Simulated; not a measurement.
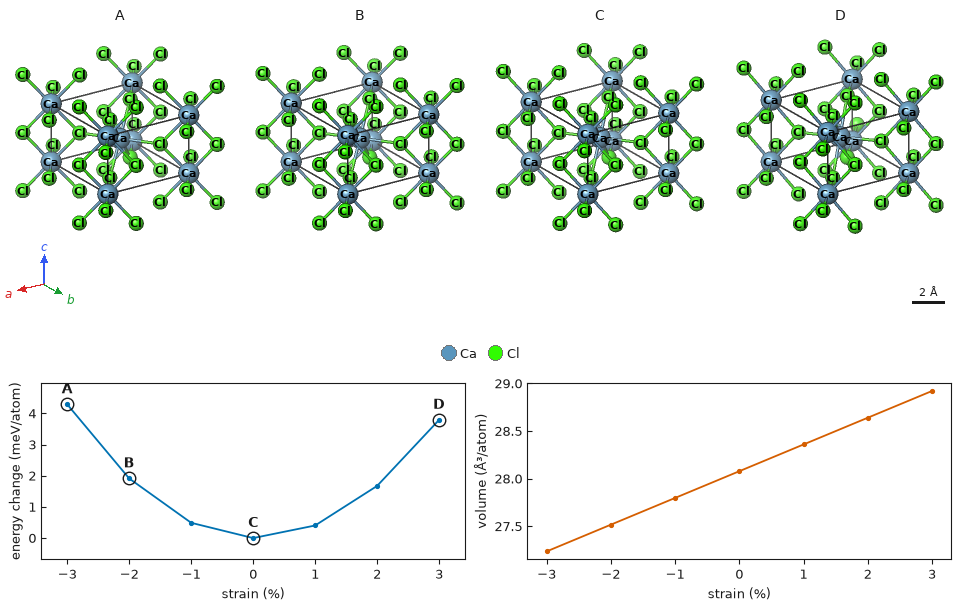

Members of a series of calculations on a crystal of CaCl₂ (set up in Pnnm), marked on the first curve. The picture is a ball-and-stick view of the cell of the calculation, seen from a free direction.

All numbers below come from an electronic-structure code, DFT r2SCAN, scalar-relativistic, plane waves, PAW. Settings: plane-wave cutoff 500 eV; k-point mesh 4 × 4 × 6; occupations gaussian; smearing width 0.02 eV; no spin polarisation.

Question: Describe the series.

Answer: Strain along c alone, the other axes held, atoms relaxed. A (strain −3.0 %): energy change 4.3 meV/atom, volume 27.24 Å³ per atom. B (strain −2.0 %): energy change 1.9 meV/atom, volume 27.52 Å³ per atom. C (strain 0.0 %): energy change 0.0 meV/atom, volume 28.08 Å³ per atom. D (strain 3.0 %): energy change 3.8 meV/atom, volume 28.92 Å³ per atom. The rest compares A with D. The drawn cell changes as follows: a unchanged at 6.251 Å, b unchanged at 6.490 Å, c 4.028 → 4.277 Å (+6.2 %); the volume changes by +6.2 %. Some distances before and after: Ca–Cl 2.716 → 2.773 Å, Ca–Cl 2.739 → 2.753 Å.

Wall time of the runs with 6 atoms in the input, where recorded: r2SCAN single point, 23 s on one thread of Arm Neoverse V2; r2SCAN relaxation (6 runs), 98 s to 2 min each on one thread of Arm Neoverse V1. Each time covers all that its run computed. The hosts were shared, so the times are rough. The program was a development build.
